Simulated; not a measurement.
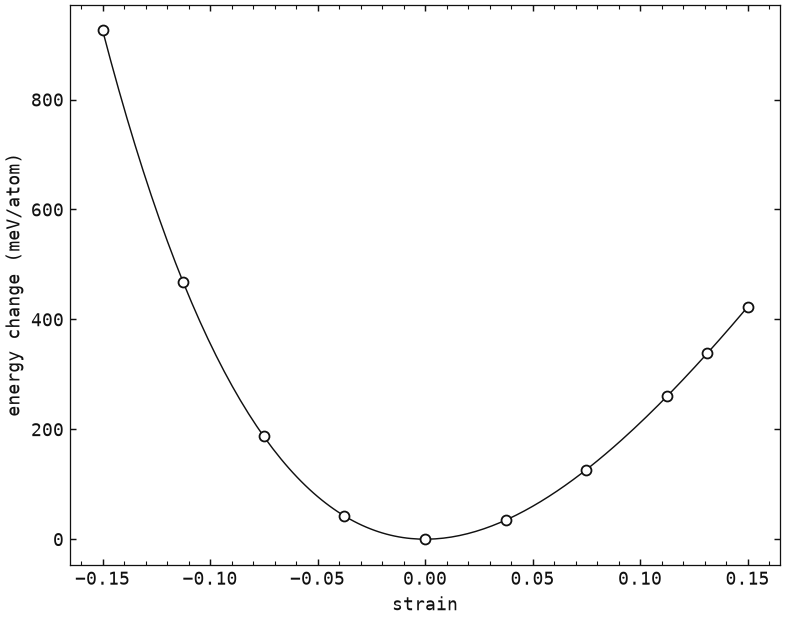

The picture above shows the energy change against strain.

Method: homogeneous strain of a crystal along one Voigt pattern with engineering shear, fractional coordinates fixed, by plane-wave density functional theory with PAW datasets, free energies less that of the undisturbed cell, pressure positive in compression; scalar-relativistic. Level: PBEsol, no spin polarisation.

> For which of these solids was it computed?
A. HfN, Fm-3m (No. 225), 11.5 Å³/atom, strain pattern [1, 1, 0, 0, 0, 0]
B. AlGa₃N₄, P-43m (No. 215), 11.1 Å³/atom, strain pattern [1, -1, 0, 0, 0, 0]
C. AlNi, Pm-3m (No. 221), 11.7 Å³/atom, strain pattern [1, 1, 0, 0, 0, 0]

C, AlNi: energy change from 0 meV/atom to 926 meV/atom. The others give: AlGa₃N₄, energy change from 0 meV/atom to 203 meV/atom; HfN, energy change from −0.88 meV/atom to 27.49 meV/atom.

For AlNi, limits of the calculation: no spin polarisation, a magnetic state may lie lower.

For HfN, limits of the calculation: no spin polarisation, a magnetic state may lie lower; reference crystal is not relaxed.

Timing: 29 of the runs behind this (PBEsol single point; inputs of 2 to 8 atoms) took 2.8 to 33 s of wall time each (median 20 s), on 1 to 2 threads of various Arm Neoverse and Intel Xeon processors. The hosts were shared with other jobs. The program was a development build.
